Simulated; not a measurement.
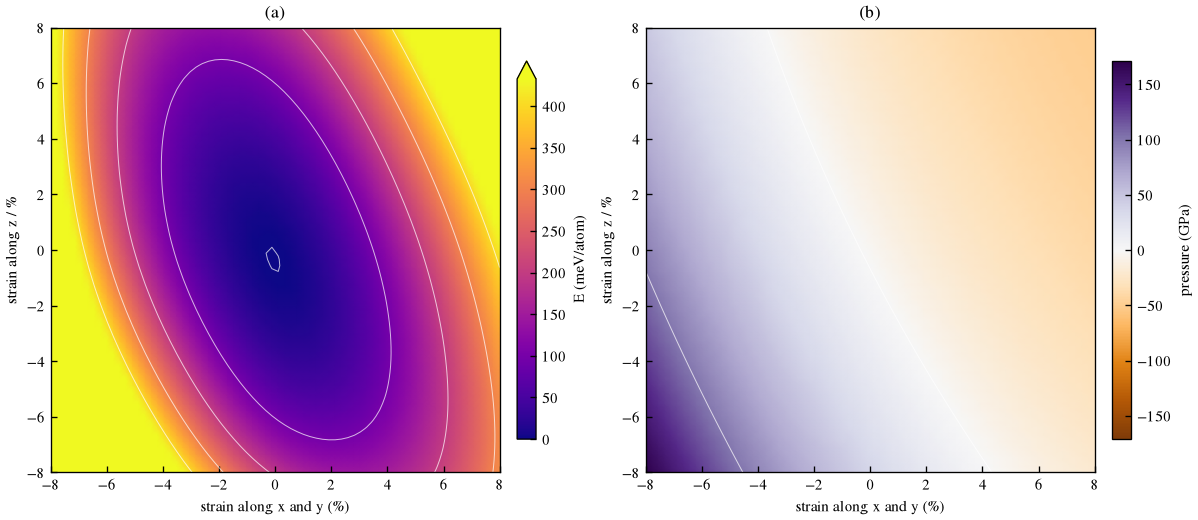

Ir (Fm-3m, No. 225; 1 atom in the cell). 
- The cell is strained homogeneously, by one strain along x and y and another along z, with fractional coordinates fixed (x, y and z along the cube axes).
- Coordinates scanned: (1) strain along x and y; (2) strain along z.
- The scan uses a 5 × 5 grid.
- Points are written as (first, second).
- All energies are given in meV/atom relative to the lowest grid point.
- The reference cell is the one listed in the database, not relaxed at this level.
- These are results of an electronic-structure code, DFT PBEsol, scalar-relativistic, plane waves, PAW, not measurements. Settings: cutoff 420 eV, k-mesh 22×22×22, gaussian smearing 0.15 eV, no spin polarisation.

Panel (a) is the energy and panel (b) the computed pressure on the same grid.

The picture shows a smooth colour map with a few white contour lines, one colour for all values above the top of the scale. Between grid points the surface is interpolated.

How does the pressure vary over the map, and what is it at the lowest grid point?

It runs from −50 GPa at (8 %, 8 %) to 171 GPa at (−8 %, −8 %). At the lowest grid point, (0 %, 0 %), it is −3 GPa.
